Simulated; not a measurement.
System: Zr6Al2Co.

Space group P-62m; computed without spin polarisation. The cell comes from a database of computed structures, not from a measurement.

Input

```
crystal:
  lattice:
    - [7.9269566238, 0.0, 0.0]
    - [-3.9634783119, 6.8649458109, 0.0]
    - [0.0, 0.0, 3.32843802]
  atoms:
    - { symbol: Zr, position: [0.59836294, 0.0, 0.0] }
    - { symbol: Zr, position: [0.40163706, 0.40163706, 0.0] }
    - { symbol: Zr, position: [0.0, 0.59836294, 0.0] }
    - { symbol: Zr, position: [0.248835, 0.0, 0.5] }
    - { symbol: Zr, position: [0.751165, 0.751165, 0.5] }
    - { symbol: Zr, position: [0.0, 0.248835, 0.5] }
    - { symbol: Al, position: [0.66666667, 0.33333333, 0.5] }
    - { symbol: Al, position: [0.33333333, 0.66666667, 0.5] }
    - { symbol: Co, position: [0.0, 0.0, 0.0] }
basis:
  ecutwfc: 420
  fft_grid_basis: typed
kpoints:
  mp_grid: { grid: [6, 6, 10] }
hamiltonian:
  xc: pbe
  pseudopotentials: { kind: paw }
scf:
  occupations: { method: gaussian, width: 0.05 }
output:
  forces: true
  stress: true
  eigenvalues: true
  bader: true
  write_density: true
  volumetric_format: npy
  elf: true
```

Command:

```sh
dft run input.yaml --threads 2 --pin off --max-ram 4096MiB --backend cpu --events-out ev --progress --plain --runs-dir out
```

The picture shows the conventional cell (a = 7.93 Å, b = 7.93 Å, c = 3.33 Å, α = 90.00°, β = 90.00°, γ = 120.00°).

Theory: DFT PBE, scalar-relativistic, plane waves, PAW.

What will a map of ρ − Σ ρ(atoms) show?

Co–Zr (2.58 Å): Δρ is +0.04 e/Å³ at the midpoint. Al–Zr (2.93 Å): Δρ is +0.007 e/Å³ at the midpoint. Zr–Zr (3.23 Å): Δρ is about zero at the midpoint. Over the whole cell, outside the masked cores, the largest gain, 0.07 e/Å³, lies 0.9 Å from a cobalt nucleus, and the largest loss lies at the edge of the masked core of Zr. In all about 0.19 e an atom is rearranged against the free atoms. Bader charges: Zr +0.66 to +0.76, Al −1.20 and Co −1.83 e. Among metals such charges hang on how the charge between the atoms is shared out.

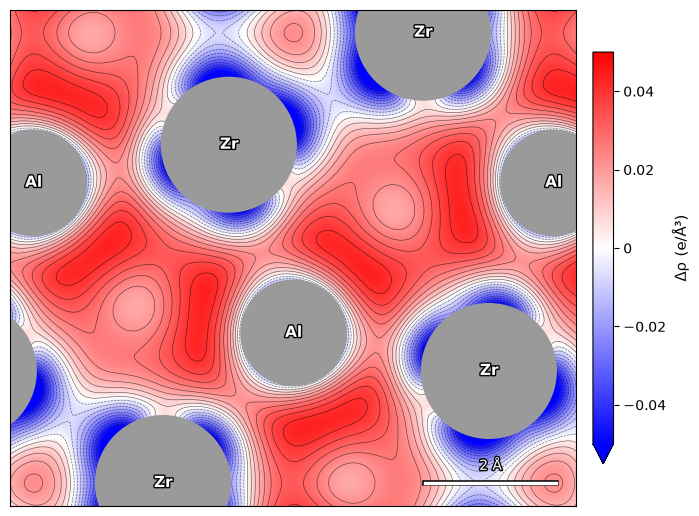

Computed deformation density: a map on the (001) plane of the conventional cell, with grey discs over the atomic cores.

Cores are masked to 1.0 Å (Zr), 0.8 Å (Al) and 0.8 Å (Co).

The plotted fields are those of the smooth pseudo-waves, so they aren't physical inside the PAW spheres.

Cost: the run behind this (9 atoms in its input) took 82 s (wall time) on 2 threads of Arm Neoverse N1, with a peak memory of 0.63 GiB. The host was shared, so the time is rough. The program was a development build.
